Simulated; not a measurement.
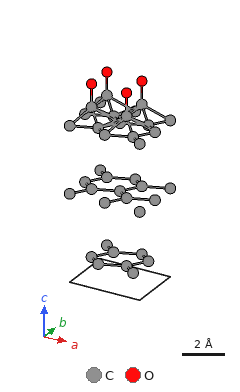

Starting structure of a slab of composition C7O (cut from the R-3m phase). Style: ball-and-stick. Shown: the 2 × 2 repeat of the cell, outlined in the plane, without the vacuum, slightly off an axis.

Case: CO put at a hollow C-C site. The slab is the (0 0 1) face of C with CO on it. 2 atoms are held fixed.

Theory: DFT PBE+D3(BJ), scalar-relativistic, plane waves, PAW.

Input
```yaml
crystal:
  lattice:
    - [2.4650495083, 0.0, 0.0]
    - [-1.2325247541, 2.1347954958, 0.0]
    - [0.0, 0.0, 26.8487123425]
  atoms:
    - { symbol: C, position: [0.6666666667, 0.3333333333, 0.3165887396] }
    - { symbol: C, position: [0.3333333333, 0.6666666667, 0.3166487054] }
    - { symbol: C, position: [0.3333333333, 0.6666666667, 0.4413079859] }
    - { symbol: C, position: [0.0, 0.0, 0.4413679518] }
    - { symbol: C, position: [0.0, 0.0, 0.5660272323] }
    - { symbol: C, position: [0.6666666667, 0.3333333333, 0.5660871981] }
    - { symbol: C, position: [0.3333333333, 0.6666666667, 0.5914142973] }
    - { symbol: O, position: [0.3333333333, 0.6666666667, 0.6342468914] }
basis:
  ecutwfc: 420
kpoints:
  mp_grid: { grid: [12, 12, 1] }
hamiltonian:
  xc: pbe
  dispersion: d3bj
scf:
  occupations: { method: gaussian, width: 0.05 }
output:
  forces: true
  eigenvalues: true
relax:
  adjacent_minimum: "off"
  f_tol: 0.03
  max_steps: 70
  constraints: [{ sites: [0, 1] }]
efield:
  axis: 3
  dipole_correction: true
  ramp_width: 0.04
```

Run as
```bash
dft run input.yaml --threads 1 --pin off --max-ram 2560MiB --backend cpu --events-out ev --progress --plain --runs-dir out
```

**Predict the outcome.**

The largest moves, 2.52 Å, are those of C7 and O8. C7 goes along the normal (+c). Largest moves by element: C 2.52 Å, O 2.50 Å. The cell stays as it was. Near-neighbour distances that change, for instance: C5–C7 1.578 → 3.470 Å, C7–O8 1.150 → 1.134 Å. Near contacts open: C5–C7 (1.58 → 3.47 Å), C6–C7 (1.58 → 3.47 Å). Over 16 geometry steps the energy falls by 11.783 eV per cell of the calculation. Largest force component: 8.7 eV/Å at the start, 0.028 eV/Å at the end. The run may lie on a higher electronic state than the lowest, so the end point isn't shown to be the ground-state structure.

Step by step:

| step | E − E(0), meV/atom | largest force component, eV/Å |
| --- | --- | --- |
| 0 | 0.00 | 8.6954 |
| 1 | -245.43 | 10.8879 |
| 2 | -735.39 | 11.9164 |
| 3 | -967.84 | 13.4292 |
| 4 | -1180.02 | 9.5749 |
| 5 | -1339.79 | 4.4098 |
| 6 | -1410.73 | 2.3770 |
| 7 | -1442.00 | 0.4387 |
| 8 | -1455.37 | 0.3712 |
| 9 | -1462.01 | 0.2210 |
| 10 | -1466.08 | 0.5978 |
| 11 | -1469.46 | 0.0806 |
| 12 | -1471.34 | 0.1474 |
| 13 | -1472.30 | 0.3885 |
| 14 | -1472.67 | 0.5027 |
| 15 | -1472.83 | 0.1003 |
| 16 | -1472.93 | 0.0281 |

The end point in the same view:

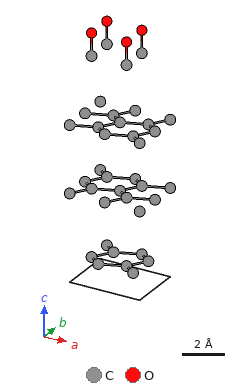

Limits of the set-up: the periodic images lie only 2.5 Å apart, so the values are limited by the cell's size.

The PBE+D3(BJ) relaxation behind this (8 atoms in its input) took 1.8 min of wall time on one thread of Intel Xeon Platinum 8488C (Sapphire Rapids), with a peak memory of 0.41 GiB. The host was shared, so the time is rough. The program was a development build.
